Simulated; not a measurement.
# Calculations on BW

Part 1: A change

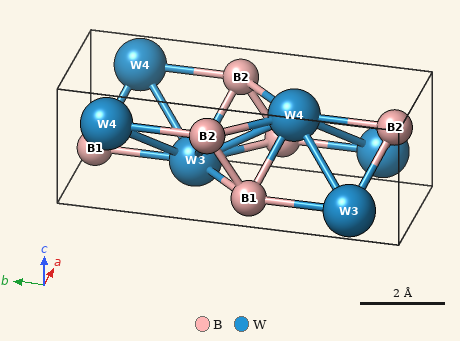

The starting point is a symmetric starting cell of BW. Style: ball-and-stick. Shown: the conventional cell (2 times the calculation's cell), from a free direction. Lengths and directions refer to the drawn axes.

All numbers below come from DFT PBE, scalar-relativistic, plane waves, PAW. Settings: plane-wave cutoff 420 eV; k-point mesh 14 × 14 × 14; occupations gaussian; smearing width 0.1 eV; no spin polarisation.

Now this is done to it. The cell is strained by +8.7 % along b, +6.9 % along c, −1.2 % along a (volume +14.7 %) and atoms are displaced by up to 0.05 Å (root mean square over those that move 0.03 Å) relative to the cell: B1 0.05 Å along −b, W4 0.01 Å along −b. No relaxation follows. The starting cell wasn't computed here and needn't be at equilibrium, so the pressure needn't be due to the change alone.

What is the effect?

Near-neighbour distances before and after: W–W 2.901 → 3.148 Å, W–W 3.095 → 3.308 Å, B–B 1.862 → 2.053 Å, B–W 2.497 → 2.662 Å. The space group stays Cmcm (No. 63). The pressure is −32.1 GPa (not all of it need come from the change, since the unchanged cell can be under pressure at this level too). The principal stresses (compression positive) are −17.4 GPa along a, −39.3 GPa along b, −39.6 GPa along c. The largest forces, 0.64 eV/Å, act on W3 and W4; on W3 it points along −b. The forces point partly back along the displacements (cosine −0.67).

Drawn alike, the variant:

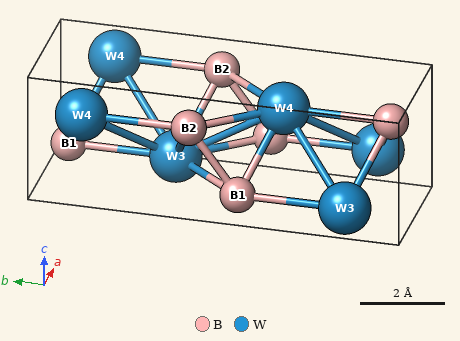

Part 2: A change

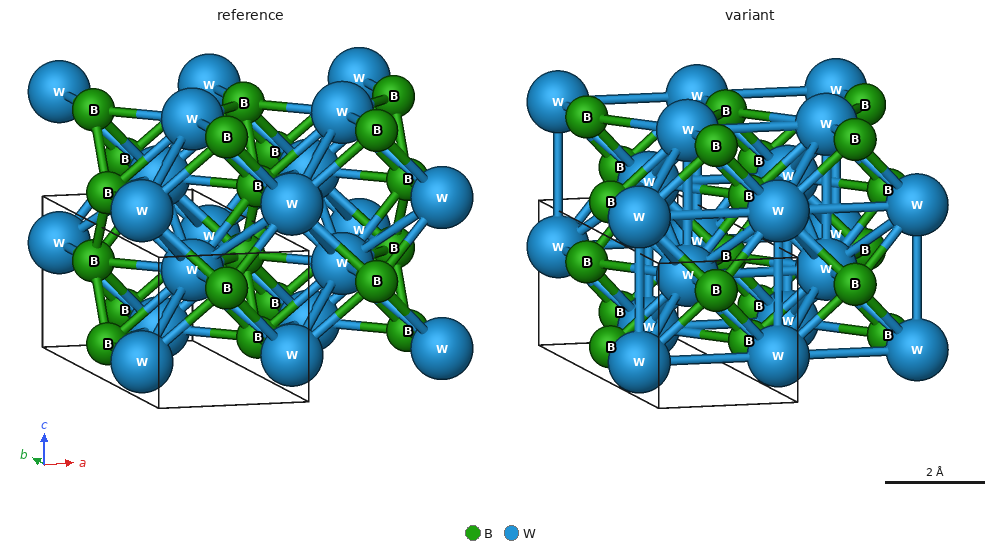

Left: a symmetric starting cell of BW. Right: the same structure after one change, at the same scale. Style: ball-and-stick. Shown: the conventional cell (2 times the calculation's cell), repeated 2 × 1 × 2 with one cell outlined, slightly off an axis. Lengths and directions refer to the drawn axes.

All numbers below come from an electronic-structure code, DFT PBEsol, scalar-relativistic, plane waves, PAW. Settings: plane-wave cutoff 420 eV; k-point mesh 14 × 14 × 14; occupations gaussian; smearing width 0.1 eV; no spin polarisation.

What was changed?

The cell is strained by +3.3 % along b, −4.1 % along c, −7.4 % along a (volume −8.3 %) and atoms are displaced by up to 0.33 Å (root mean square over those that move 0.26 Å) relative to the cell. No relaxation follows. The starting cell wasn't computed here and needn't be at equilibrium, so the pressure needn't be due to the change alone.

How do the computed properties respond?

The pressure is 66.6 GPa (not all of it need come from the change, since the unchanged cell can be under pressure at this level too). The principal stresses (compression positive) are 75.7 GPa along a, 65.4 GPa along c, 58.8 GPa along b. The largest forces, 8 eV/Å, act on 2 W atoms of the calculation's cell. The forces mostly point back along the displacements (cosine −0.79). Near-neighbour distances before and after: B–B 1.862 → 2.284 Å, B–W 2.497 → 2.096 Å, B–W 2.354 → 2.712 Å, W–W 2.901 → 3.196 Å. The space group stays Cmcm (No. 63).

Part 3: Distortion

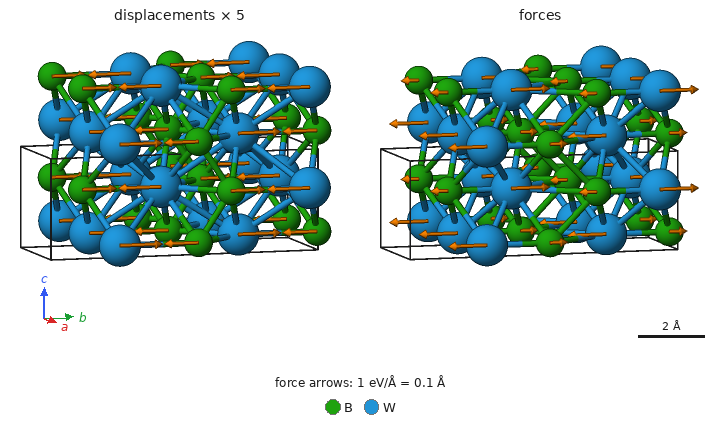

Left: a symmetric starting cell of BW, with orange arrows for the displacements applied to it (without the part that the change of the cell carries along). Right: the displaced structure with the computed forces. Besides, the cell is strained by +0.3 % along b, −2.5 % along c, −2.9 % along a (volume −5.1 %). Style: ball-and-stick. Shown: the conventional cell (2 times the calculation's cell), repeated 2 × 1 × 2 with one cell outlined, slightly off an axis. Lengths and directions refer to the drawn axes.

The calculation used DFT PBE, scalar-relativistic, plane waves, PAW. (plane-wave cutoff 420 eV; k-point mesh 14 × 14 × 14; occupations gaussian; smearing width 0.1 eV; no spin polarisation)

How do the forces relate to the distortion?

Atoms are displaced by up to 0.28 Å (root mean square over those that move 0.25 Å) relative to the cell. No relaxation follows. The starting cell wasn't computed here and needn't be at equilibrium, so the pressure needn't be due to the change alone. The pressure is 71.3 GPa (not all of it need come from the change, since the unchanged cell can be under pressure at this level too). The principal stresses (compression positive) are 75.1 GPa along b, 69.9 GPa along a, 69.0 GPa along c. The largest forces, 13 eV/Å, act on 2 W atoms of the calculation's cell. The forces point straight back along the displacements (cosine −0.97). Among the bonded contacts that change: B–W 2.497 → 2.006 Å, W–W 2.901 → 3.370 Å, B–W 2.354 → 2.722 Å, W–W 2.844 → 2.484 Å. The space group stays Cmcm (No. 63).

Part 4: Distortion

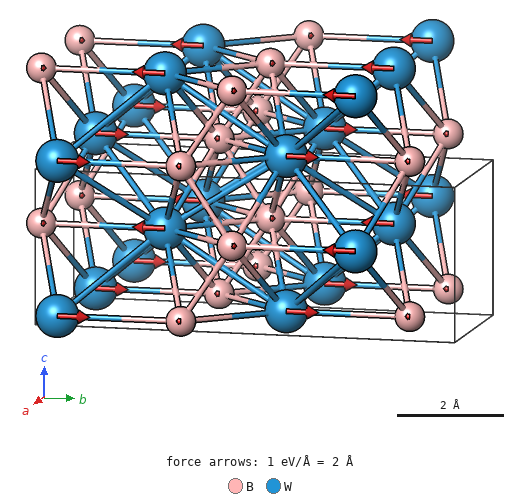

A changed version of a symmetric starting cell of BW, with the computed forces as red arrows. Besides, all lengths are scaled by −3.5 % (volume −10.1 %). Style: ball-and-stick. Shown: the conventional cell (2 times the calculation's cell), repeated 2 × 1 × 2 with one cell outlined, slightly off an axis. Lengths and directions refer to the drawn axes.

Level of theory: DFT LDA, scalar-relativistic, plane waves, PAW. Set-up: plane-wave cutoff 420 eV; k-point mesh 14 × 14 × 14; occupations gaussian; smearing width 0.1 eV; no spin polarisation.

Q: Describe the distortion and the response.

A: The atoms keep their fractional coordinates. No relaxation follows. The starting cell wasn't computed here and needn't be at equilibrium, so the pressure needn't be due to the change alone. Among the bonded contacts that change: W–W 2.901 → 2.799 Å, W–W 2.844 → 2.745 Å, B–W 2.497 → 2.409 Å, B–W 2.354 → 2.272 Å. The space group stays Cmcm (No. 63). The pressure is 34.8 GPa (not all of it need come from the change, since the unchanged cell can be under pressure at this level too). The principal stresses (compression positive) are 35.6 GPa along b, 34.8 GPa along a, 33.9 GPa along c. The largest forces, 0.33 eV/Å, act on 2 W atoms of the calculation's cell.

Wall-clock times with 4 atoms in the input: LDA single point, 9.6 s; PBEsol single point, 13 s; PBE single point (2 runs), 13 to 15 s each. They ran on one thread (processor not recorded). Launch command: `dft run input.yaml --threads 1 --pin off --max-ram 1331MiB --backend cpu --events-out ev --progress --plain --runs-dir out`. The times give a sense of scale, and aren't a controlled comparison. The program was a development build.
